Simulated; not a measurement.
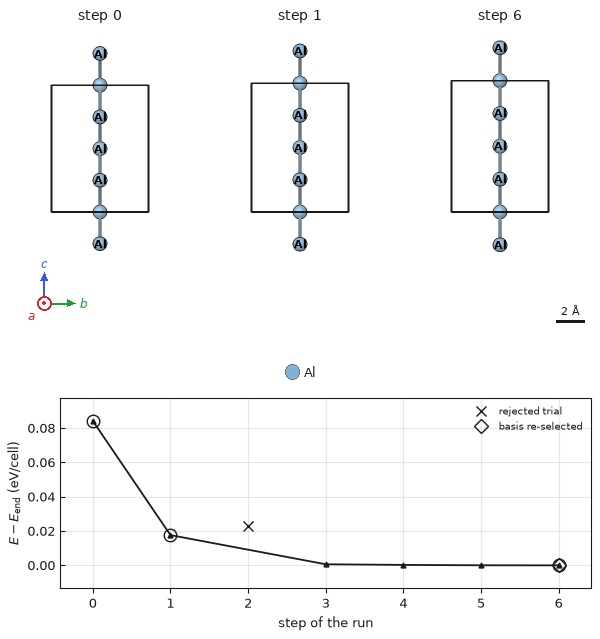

Frames of a relaxation of a wire of composition Al, marked on the history of the run. A ball-and-stick model of the 2 repeat of the cell, with the vacuum cut short, seen along the a axis.

Case: zigzag chain of atoms.

Level of theory: DFT r2SCAN, scalar-relativistic, plane waves, PAW.

The input:
```yaml
crystal:
  lattice:
    - [10.1, 0.0, 0.0]
    - [0.0, 9.3, 0.0]
    - [0.0, 0.0, 4.5728948852]
  atoms:
    - { symbol: Al, position: [0.4434047663, 0.5, 0.0], spin: 0.5 }
    - { symbol: Al, position: [0.5565952337, 0.5, 0.5], spin: 0.5 }
basis:
  ecutwfc: 500
kpoints:
  mp_grid: { grid: [1, 1, 14] }
hamiltonian:
  xc: r2scan
scf:
  occupations: { method: gaussian, width: 0.05 }
output:
  forces: true
  stress: true
  eigenvalues: true
  populations: true
  write_density: true
  write_potential: true
  elf: true
  volumetric_format: npy
magnetization:
  spin_polarized: true
relax:
  adjacent_minimum: "off"
  f_tol: 0.01
  max_steps: 45
  cell: { fix: [a, b, alpha, beta, gamma], stress_tol: 0.03 }
```

Run as
```bash
dft run input.yaml --threads 2 --pin off --max-ram 5120MiB --backend cpu --events-out ev --progress --plain --runs-dir out
```

What happens along the run?

Answer. The largest moves relative to the structure's centre, 0.17 Å, are those of Al1 and Al2. Along the periodic axis the drawn cell goes c 9.146 → 9.479 Å (+3.6 %). Some distances before and after: Al1–Al2 2.556 → 2.501 Å. Among the angles between lasting bonds that change: Al2–Al1–Al2 126.9° → 142.8°. The energy falls by 84.2 meV per cell of the calculation in 4 accepted moves (6 points after the start). The largest force component goes from 0.38 to 0.005 eV/Å. The line search rejected the trial step at point 2 of the run, counted from 0. At 1 point the geometry stayed and the basis and grid were re-selected for the new cell (energy shift of less than 0.05 meV per cell of the calculation at most each time). Energy changes below include the shifts from bases selected anew. From step 0 to 1: Al atoms move most (0.10 Å), energy −66.6 meV per cell of the calculation. From step 1 to 6: Al atoms move most (0.08 Å), energy −17.6 meV per cell of the calculation.

```tsv
step	E − E(0), meV/atom	largest force component, eV/Å	note
0	0.00	0.3754	
1	-33.29	0.1300	
2	-30.51	0.0282	rejected
3	-41.79	0.0463	
4	-41.97	0.0278	
5	-42.09	0.0050	
6	-42.11	0.0050	same geometry, new basis
```

Limits of the set-up: the k-point mesh may be coarse for a cell with partly filled bands.

Time and hardware: the r2SCAN cell relaxation behind this (2 atoms in its input) needed 2.3 min (wall time) on 2 threads of Arm Neoverse V1, with a peak memory of 1.4 GiB. The host was shared, so the time is rough. The program was a development build.
